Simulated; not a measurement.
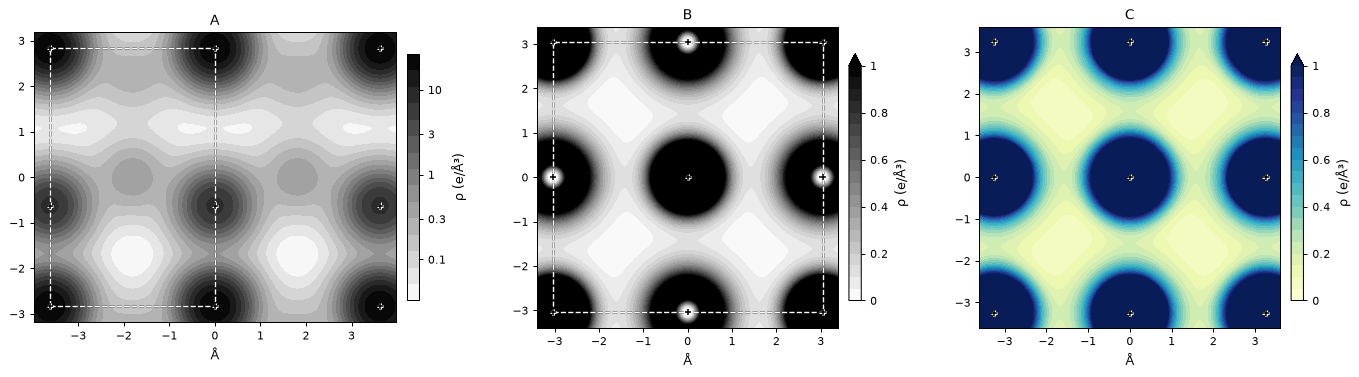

The valence charge density (pseudo) of 3 systems, each on a plane through atoms (crosses mark nuclei in the plane).

The calculation used DFT LDA, scalar-relativistic, plane waves, PAW.

System 1: CdO, the (100) plane of the conventional cell. Space group P6₃mc; a generated structure, not necessarily the stable one; computed pressure about −4 GPa in this cell.

```xyz
4
Lattice="3.6232 0.0000 0.0000 -1.8116 3.1378 0.0000 0.0000 0.0000 5.6602" Properties=species:S:1:pos:R:3 pbc="T T T"
Cd    0.0000    2.0919    2.7995
Cd    1.8116    1.0459    5.6296
O     1.8116    1.0459    2.1759
O     0.0000    2.0919    5.0060
```

System 2: LaBi, the (001) plane of the conventional cell. Space group Fm-3m.

```yaml
crystal:
  lattice:
    - [6.50365, 0.00000, 0.00000]
    - [0.00000, 6.50365, 0.00000]
    - [0.00000, 0.00000, 6.50365]
  atoms:
    - { symbol: La, position: [0.00000, 0.00000, 0.00000] }
    - { symbol: La, position: [0.50000, 0.50000, 0.00000] }
    - { symbol: La, position: [0.50000, 0.00000, 0.50000] }
    - { symbol: La, position: [0.00000, 0.50000, 0.50000] }
    - { symbol: Bi, position: [0.50000, 0.00000, 0.00000] }
    - { symbol: Bi, position: [0.00000, 0.50000, 0.00000] }
    - { symbol: Bi, position: [0.00000, 0.00000, 0.50000] }
    - { symbol: Bi, position: [0.50000, 0.50000, 0.50000] }
```

System 3: KCl, the (100) plane of the conventional cell. Space group Fm-3m.

Q: Match each panel to its system.

A: Panel A is system 1, CdO: the plane holds Cd and O. Cd–O (2.21 Å): ρ at the midpoint is about 0.5 e/Å³. Panel B is system 3, KCl: the plane holds K and Cl. K–Cl (3.04 Å): ρ at the midpoint is about 0.11 e/Å³. Panel C is system 2, LaBi: the plane holds La and Bi. La–Bi (3.25 Å): the density is about 0.2 e/Å³ at the midpoint.

Timing: 3 timed runs behind this (inputs of 2 to 4 atoms) took 2.5 to 16 s of wall time each, on 1 to 2 threads of various Arm Neoverse and Intel Xeon processors. Launch command of the longest: `dft run input.yaml --threads 1 --pin off --max-ram 2560MiB --backend cpu --events-out ev --progress --plain --runs-dir out`. The hosts were shared with other jobs. The program was a development build.
